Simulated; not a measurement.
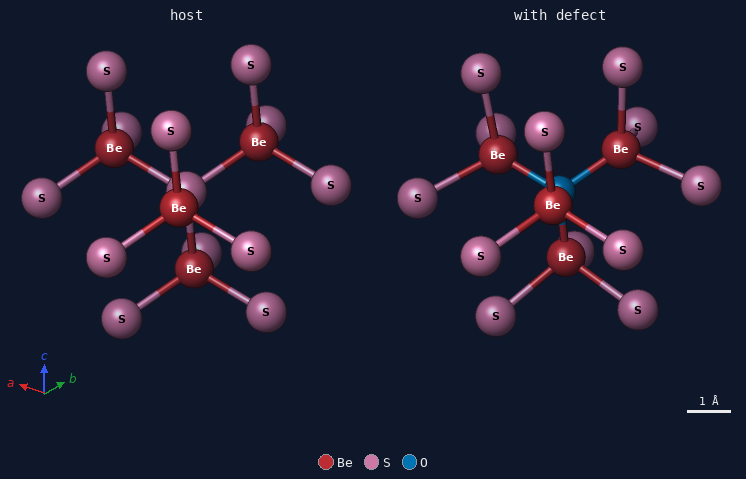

Left: perfect BeS. Right: the same region with one point defect, after relaxing the atoms in a supercell of 32 sites. A ball-and-stick model of the atoms within 3.8 Å of one point, seen from a free direction.

The calculation used DFT PBE, scalar-relativistic, plane waves, PAW. Set-up: plane-wave cutoff 420 eV; k-point mesh 2 × 2 × 2; occupations gaussian; smearing width 0.01 eV; mesh shifted by (0.5, 0.5, 0.5); no spin polarisation. The cell is small and the k-mesh coarse, so the numbers are rough. The axes drawn are those of the host's conventional cell.

Question: Which defect is it?

Answer: A sulfur atom is replaced by oxygen.

The charge state of the cell is 0.

Question: How does the lattice respond?

Answer: In the host the S atom has 4 Be at 2.11 Å; the O atom ends with 4 Be at 1.79 Å. Of the host's atoms, a beryllium atom moves furthest from its site, by 0.32 Å. Relaxing the atoms from the host's sites lowers the energy by 1.36 eV. At a tolerance of 0.02 Å the relaxed supercell has space group I-43m.

Wall time of the runs with 32 atoms in the input, where recorded: PBE single point, 4.5 s; PBE relaxation, 23 s. They ran on 4 threads of Arm Neoverse V1. The times give a sense of scale, and aren't a controlled comparison. The machines were shared with other jobs. The program was a development build.
